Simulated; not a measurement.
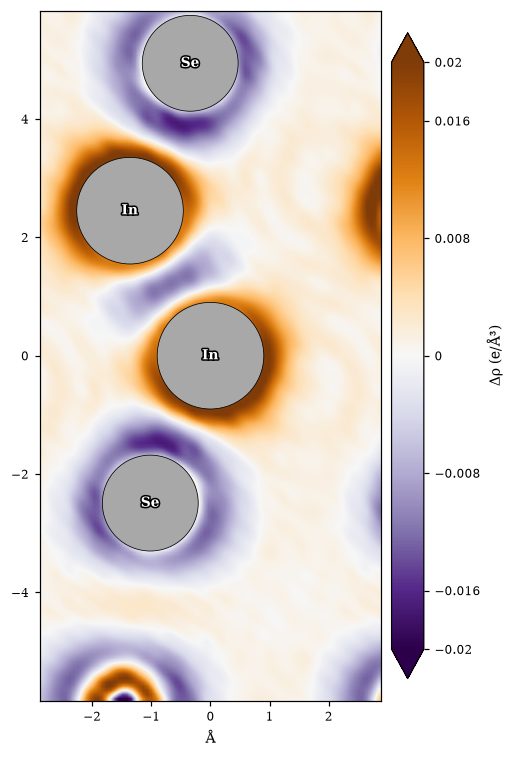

InSe. Difference of the valence pseudo-densities of two functionals at the same geometry, on the (11̄0) plane of the calculation cell: LDA less r2SCAN.

Space group C2/m; a cell that goes back to a database of computed crystals (as listed there, or changed since), not necessarily the ambient phase.

Both computed with an electronic-structure code (plane waves, PAW), on the same k-point mesh. Grey discs cover the atomic cores.

```
In Se
1.0
     5.82639   -2.05465    0.00000
     5.82639    2.05465    0.00000
    -1.72323    0.00000    4.77135
In Se
2 2
Direct
  0.88820 0.88820 0.04684
  0.11180 0.11180 0.95316
  0.66093 0.66093 0.66896
  0.33907 0.33907 0.33104
```

Where does the change of functional move the electrons?

Answer. Against r2SCAN, LDA gives more density around In (+0.015 e/Å³ on average at 1.1 Å from the nucleus), less density around Se (−0.012 e/Å³ on average at 1.0 Å from the nucleus) and a change of −0.006 e/Å³ at the midpoint of In–Se and −0.012 e/Å³ at the midpoint of In–In.

Wall times with 4 atoms in the input: LDA single point, 5.8 s on 2 threads of Intel Xeon 6975P-C (Granite Rapids); r2SCAN band structure, 41 s on one thread of Intel Xeon at 2.3 GHz. Each time covers all that its run computed. The hosts were shared with other jobs. The program was a development build.
